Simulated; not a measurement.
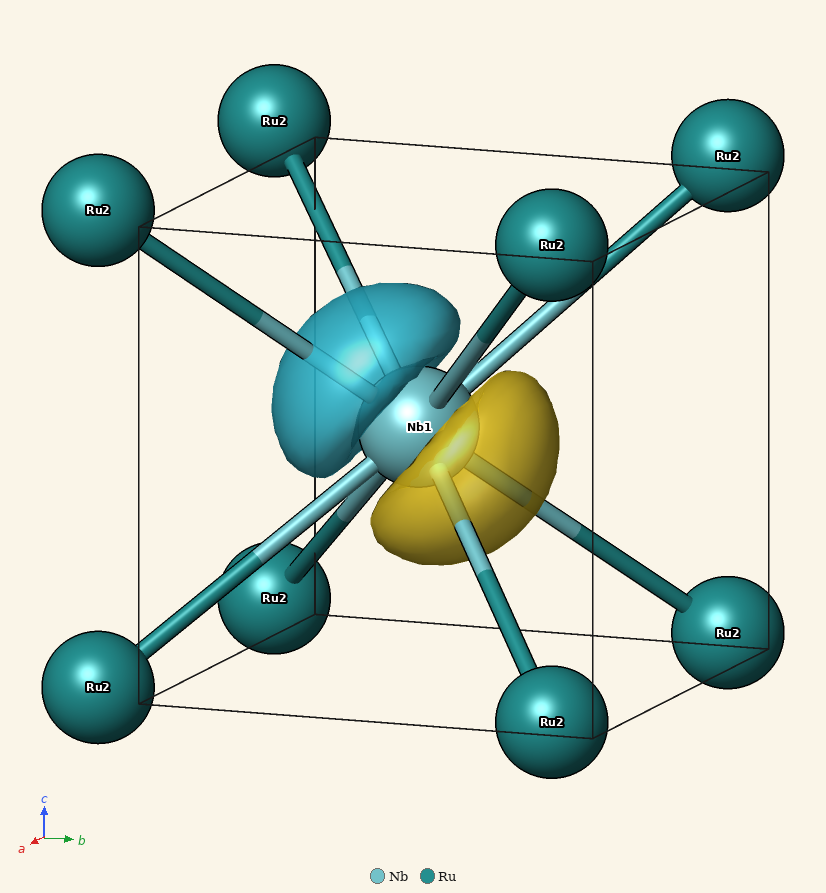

NbRu: one atom of the 2-atom cell (and its periodic copies) was moved a little. Density after less density before, yellow at +0.15 and cyan at −0.15 e/Å³, seen slightly off an axis; cell a = 3.18 Å, b = 3.18 Å, c = 3.18 Å, α = 90.00°, β = 90.00°, γ = 90.00°. The lobes lie largely inside the PAW sphere, where the density is a smoothed one.

Space group Pm-3m; the calculation finds a residual pressure of about −2 GPa at this fixed cell.

All numbers below come from DFT PBE, scalar-relativistic, plane waves, PAW.

Find the displaced atom and its direction.

Nb1 moved towards the yellow lobe, down and to the right in the picture. In the run the shift was 0.05 Å roughly along [0 1 −1] in the axes of the cell drawn.

What restoring force does the calculation give for this move?

The force on it changes by 0.16 eV/Å along the move, against it: a stiffness of about 3.3 eV/Å² for this sublattice shift.

Run times: 71 s (moved atom) and 22 s (base cell), on 1 thread of Arm Neoverse N1, on a shared host.
